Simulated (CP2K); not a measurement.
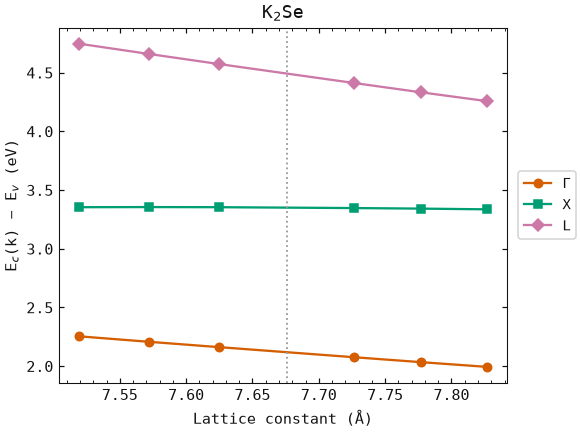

Lowest conduction level at each named k point, counted from the valence-band top at X. One run is left out (dotted line).

System: antifluorite-type K2Se, space group Fm-3m (No. 225), 3 atoms in the primitive cell. The cell is scaled uniformly. Level of theory: PBE, POTENTIAL_UZH Se GTH-PBE-q6, K GTH-PBE-q9; TZVP-MOLOPT-PBE-GTH basis, no spin polarisation, no spin-orbit coupling, 6×6×6 k mesh, Fermi-Dirac smearing of 0.05 eV; code CP2K.

| cell | Γ (eV) | X (eV) | L (eV) |
| --- | --- | --- | --- |
| a = 7.519 Å | 2.25 | 3.35 | 4.75 |
| a = 7.572 Å | 2.21 | 3.35 | 4.66 |
| a = 7.624 Å | 2.16 | 3.35 | 4.57 |
| a = 7.727 Å | 2.08 | 3.35 | 4.41 |
| a = 7.777 Å | 2.03 | 3.34 | 4.33 |
| a = 7.827 Å | 1.99 | 3.34 | 4.26 |

Q: What does the missing run, at a = 7.676 Å, give?

A: Fits through the other points against the logarithm of the volume give 2.12 eV at Γ, 3.35 eV at X and 4.49 eV at L (straight lines). The run itself gives 2.12, 3.35 and 4.49 eV, within 0.01 eV of the estimates.

The basis of atomic orbitals isn't converged, which shifts gaps and empty levels. Spin-orbit coupling is left out, which matters for Se. LDA, GGA and most meta-GGA functionals understate gaps.

Timing: 7 timed runs behind this (PBE single point; inputs of 3 atoms) took 43 to 69 s of wall time each (median 48 s), on one thread of Arm Neoverse V1. Launch command of the longest: `OMP_NUM_THREADS=1 cp2k.psmp -i k2se_scf.inp -o k2se_scf.out`. The hosts were shared, so the times are rough.
